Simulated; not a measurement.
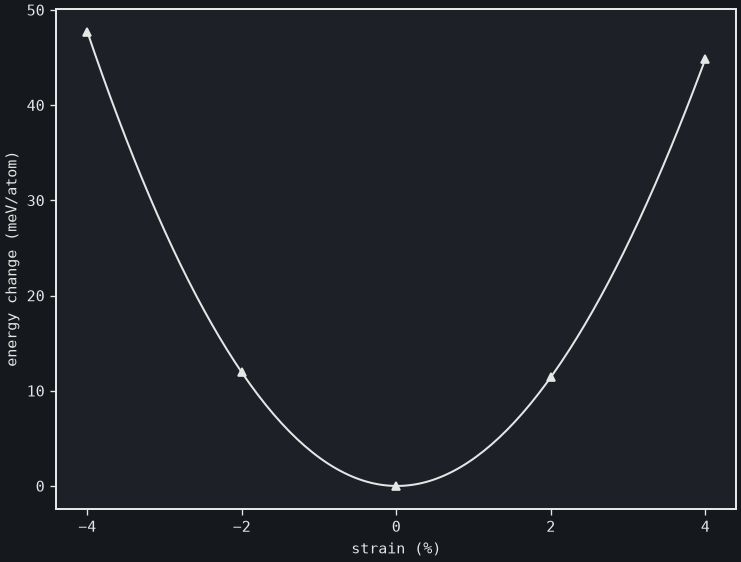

The plot gives the computed energy change against strain for Zr₃O, space group P6_322 (No. 182).

Structure:
```xyz
8
Lattice="5.6510 0.0000 0.0000 -2.8255 4.8939 0.0000 0.0000 0.0000 5.1948" Properties=species:S:1:pos:R:3 pbc="T T T"
Zr   -1.8653    3.2307    2.5974
Zr   -0.9602    1.6631    0.0000
Zr    1.8653    3.2307    0.0000
Zr    3.7305    0.0000    2.5974
Zr    0.9602    1.6631    2.5974
Zr    1.9204    0.0000    0.0000
O     2.8255    1.6313    3.8961
O     0.0000    3.2626    1.2987
```

How it was computed, with an electronic-structure code: energy, stress and cell of a relaxed crystal along a series of strains, atoms and what the cell freedom names relaxed within the symmetry; stress is positive in compression; plane waves with PAW datasets, Γ-centred k mesh; energies extrapolated to zero smearing. Level: r2SCAN, no spin polarisation.

| setting | value |
| --- | --- |
| wave cutoff | 500 eV |
| k mesh | 6×6×8 |
| occupations | Gaussian |
| smearing width | 0.1 eV |
| strain kind | biaxial in the ab plane |
| cell freedom | length and tilt of c free |

From this curve and the settings, what does the calculation give for the volume change, c/a and stress xx at the same points?

The volume change rises from −4.52 % at strain −4 % to 5.43 % at 4 %. The c/a falls from 0.9921 at strain −4 % to 0.8616 at 4 %. The stress xx falls from 10.83 GPa at strain −4 % to −9.57 GPa at 4 %, and changes sign near 0 %.

```
strain (%)  volume change (%)     c/a  stress xx (GPa)
        -4              -4.52  0.9921            10.83
        -2              -2.39  0.9534             5.35
         0               0.00  0.9193             0.00
         2               2.63  0.8890            -5.06
         4               5.43  0.8616            -9.57
```

Wall time of the runs with 8 atoms in the input: r2SCAN single point, 52 s on 2 threads of AMD EPYC (Zen 3); r2SCAN cell relaxation (4 runs), 2.1 to 2.5 min each on 2 threads of Arm Neoverse V1. Launch command: `dft run input.yaml --threads 2 --pin off --max-ram 5120MiB --backend cpu --events-out ev --progress --plain --runs-dir out`. Each time covers all that its run computed. The hosts were shared, and the program was a development build.
